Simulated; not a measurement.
## Electronic structure of Ga$_{18}$HN$_{18}$ (cell with a defect) in real space

Input file:

```
crystal:
  lattice:
    - [-1.0e-10, 5.5743817708, -5.2431684095]
    - [4.8275562239, -2.7871908853, -5.2431684095]
    - [-4.8275562239, -2.7871908854, -5.2431684095]
  atoms:
    - { symbol: Ga, position: [0.9447328234, 0.2780661568, 0.2780661568] }
    - { symbol: Ga, position: [0.2780661568, 0.9447328234, 0.2780661568] }
    - { symbol: Ga, position: [0.9336447285, 0.6094024531, 0.942618494], spin: 0.1 }
    - { symbol: Ga, position: [0.6113994901, 0.6113994901, 0.2780661568] }
    - { symbol: Ga, position: [0.2780661568, 0.2780661568, 0.9447328234] }
    - { symbol: Ga, position: [0.9461337931, 0.9436843979, 0.6091358514], spin: 0.1 }
    - { symbol: Ga, position: [0.6147068862, 0.9375478101, 0.9437443181], spin: 0.1 }
    - { symbol: Ga, position: [0.2780661568, 0.6113994901, 0.6113994901] }
    - { symbol: Ga, position: [0.6113994901, 0.2780661568, 0.6113994901] }
    - { symbol: Ga, position: [0.8998324919, 0.8815440037, 0.2213103674], spin: 0.1 }
    - { symbol: Ga, position: [0.2225106012, 0.5558439345, 0.2225106012] }
    - { symbol: Ga, position: [0.8871372972, 0.223283296, 0.8850086934], spin: 0.1 }
    - { symbol: Ga, position: [0.5558439345, 0.2225106012, 0.2225106012] }
    - { symbol: Ga, position: [0.2141113503, 0.8940272783, 0.8936219585], spin: 0.1 }
    - { symbol: Ga, position: [0.8891772679, 0.5558439345, 0.5558439345] }
    - { symbol: Ga, position: [0.5558439345, 0.5558439345, 0.8891772679] }
    - { symbol: Ga, position: [0.2225106012, 0.2225106012, 0.5558439345] }
    - { symbol: Ga, position: [0.5558439345, 0.8891772679, 0.5558439345] }
    - { symbol: "N", position: [0.8191560655, 0.1524893988, 0.1524893988] }
    - { symbol: "N", position: [0.1524893988, 0.8191560655, 0.1524893988] }
    - { symbol: "N", position: [0.8191560655, 0.4858227321, 0.8191560655] }
    - { symbol: "N", position: [0.4858227321, 0.4858227321, 0.1524893988] }
    - { symbol: "N", position: [0.1524893988, 0.1524893988, 0.8191560655] }
    - { symbol: "N", position: [0.8191560655, 0.8191560655, 0.4858227321] }
    - { symbol: "N", position: [0.4858227321, 0.8191560655, 0.8191560655] }
    - { symbol: "N", position: [0.1524893988, 0.4858227321, 0.4858227321] }
    - { symbol: "N", position: [0.4858227321, 0.1524893988, 0.4858227321] }
    - { symbol: "N", position: [0.0969338432, 0.0969338432, 0.4302671766] }
    - { symbol: "N", position: [0.4302671766, 0.7636005099, 0.4302671766] }
    - { symbol: "N", position: [0.0969338432, 0.4302671766, 0.0969338432] }
    - { symbol: "N", position: [0.7636005099, 0.4302671766, 0.4302671766] }
    - { symbol: "N", position: [0.4302671766, 0.0969338432, 0.0969338432] }
    - { symbol: "N", position: [0.0958700593, 0.7753338029, 0.759312642], spin: 0.1 }
    - { symbol: "N", position: [0.7675903037, 0.768879331, 0.0833185332], spin: 0.1 }
    - { symbol: "N", position: [0.4302671766, 0.4302671766, 0.7636005099] }
    - { symbol: "N", position: [0.7676771498, 0.1008855511, 0.7649600268], spin: 0.1 }
    - { symbol: H, position: [0.9320391667, 0.9294724589, 0.9384157384], spin: 0.1 }
  host:
    lattice:
      - [3.2183708159, 0.0, 0.0]
      - [-1.609185408, 2.7871908854, 0.0]
      - [0.0, 0.0, 5.2431684095]
    atoms:
      - { symbol: Ga, position: [0.6666666667, 0.3333333333, 0.4991348631] }
      - { symbol: Ga, position: [0.3333333333, 0.6666666667, 0.9991348631] }
      - { symbol: "N", position: [0.6666666667, 0.3333333333, 0.8758651369] }
      - { symbol: "N", position: [0.3333333333, 0.6666666667, 0.3758651369] }
basis:
  ecutwfc: 420
  xc_grid: 2
kpoints:
  mp_grid: { grid: [2, 2, 2], shift: [0.5, 0.5, 0.5] }
hamiltonian:
  xc: pbe
scf:
  occupations: { method: gaussian, width: 0.01 }
output:
  forces: true
  stress: false
  eigenvalues: true
  populations: true
  charged_corrections:
    defect_position: [0.93055556, 0.93055556, 0.93055556]
    epsilon: [[10.4928, 0.0, 0.0], [0.0, 10.4928, 0.0], [0.0, 0.0, 11.6882]]
  write_density: true
  write_potential: true
  elf: true
  volumetric_format: npy
magnetization:
  spin_polarized: true
relax:
  adjacent_minimum: "off"
  f_tol: 0.025
  max_steps: 45
```

Run with:

```sh
dft run input.yaml --threads 4 --pin off --max-ram 10240MiB --backend cpu --events-out ev --progress --plain --runs-dir out
```

The fields are those of the run's last geometry, not of the input's.

Spin-polarised.

Level of theory: DFT PBE, scalar-relativistic, plane waves, PAW.

The density is the valence pseudo-density of a PAW calculation; it isn't the true density close to the nuclei.

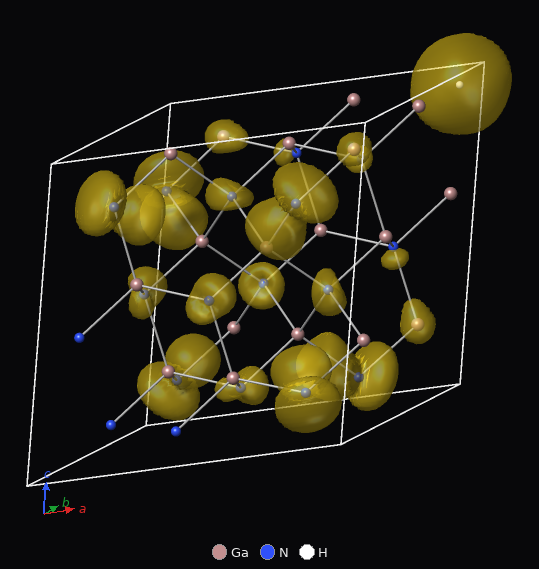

Figure 1. Isosurface of the spin density at +0.005 e/Å³ (yellow), seen slightly off an axis. Sticks mark near contacts.

Question: Where is the spin, and how is it ordered?

Answer: The largest spin moments sit on H: +0.5 μB in one cell of 37 atoms, with smaller moments on other sites: N (up to +0.05 μB): with much of the spin spread outside that site. The cell of the calculation (37 atoms) carries 1.0 μB of net spin moment.

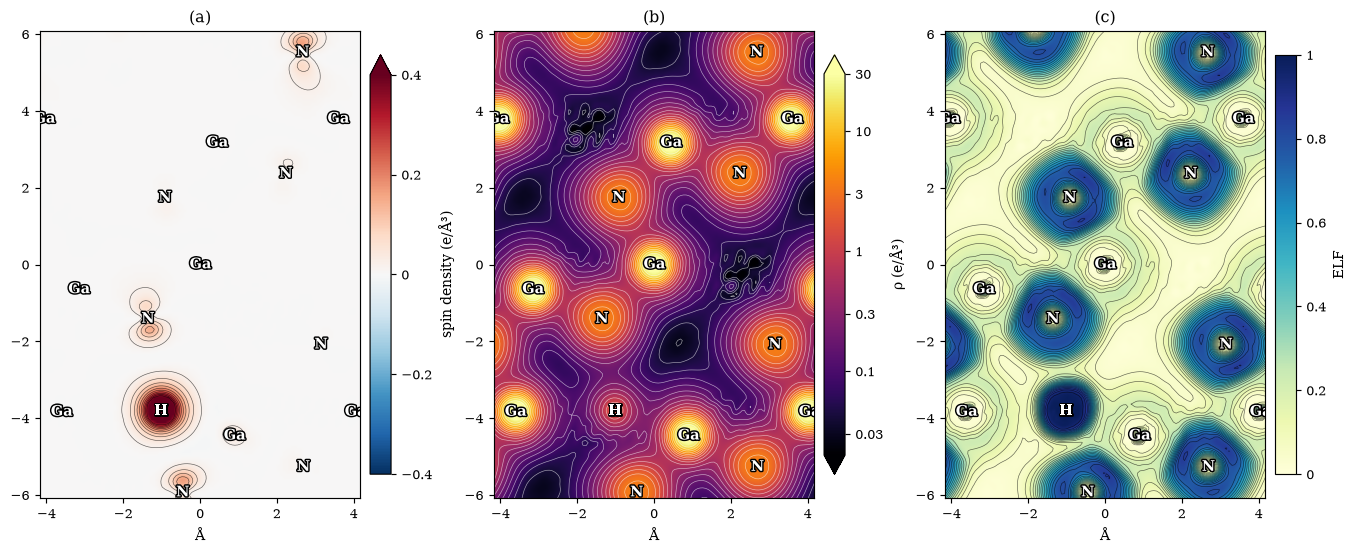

Figure 2. (a) spin density (up minus down); (b) valence pseudo-density; (c) electron localisation function on the (011̄) plane of the calculation cell.

Question: Describe what can be read from this map.

Answer:
- The section cuts through Ga, N and H sites.
- Ga–N (1.96 Å): the density is about 0.73 e/Å³ at the midpoint; the ELF peaks at about 0.85 in the valence shell of N, 0.7 Å from its nucleus, and is about 0.50 at the midpoint.
- Ga–H (2.03 Å): ρ is about 0.33 e/Å³ halfway; the ELF climbs to about 1 towards the hydrogen.
- Ga–N (1.97 Å): the density is about 0.73 e/Å³ at the midpoint; the ELF peaks at about 0.85 in the valence shell of N, 0.7 Å from its nucleus, and is about 0.50 at the midpoint.
- Between the atoms the lowest density in this plane is 0.003 e/Å³.

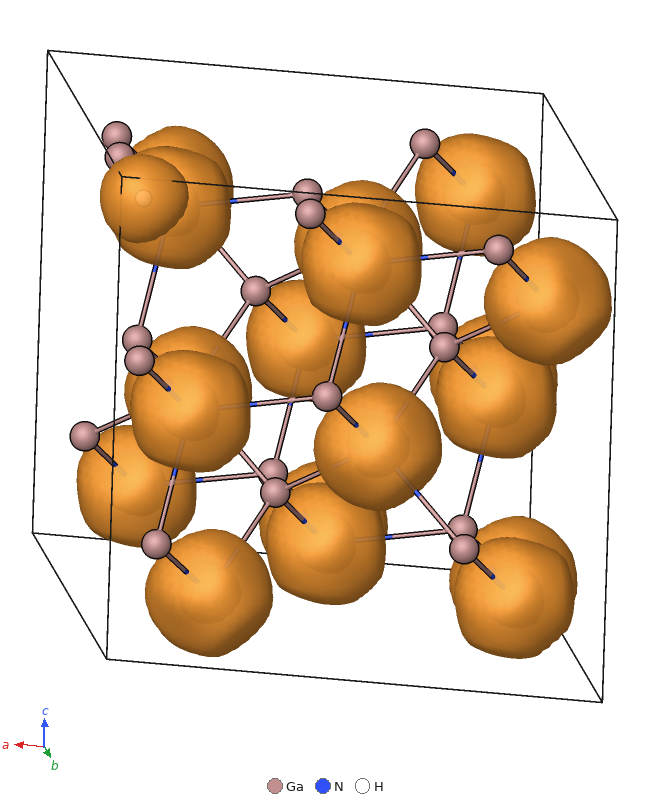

Figure 3. Isosurface of the ELF at 0.7 (orange), seen at an oblique angle. Core shells and regions of very low density are left out. Sticks mark near contacts.

Question: What do the ELF domains correspond to?

Answer: At this value the surface marks out one region around a hydrogen nucleus and 18 regions wrapped around N (the valence shell of each), counted in one cell of 37 atoms. Regions shared between cells count once.

Question: Does the calculation make it a metal, or give it a gap?

Answer: It is gapped, with a Kohn–Sham gap of 1.0 eV on the k-point mesh, an upper bound to the gap of this method.

The PBE relaxation behind this (37 atoms in its input) took 1.9 min on 4 threads of Intel Xeon 6975P-C (Granite Rapids), with a peak memory of 2 GiB. The machine was shared, and the program was a development build.
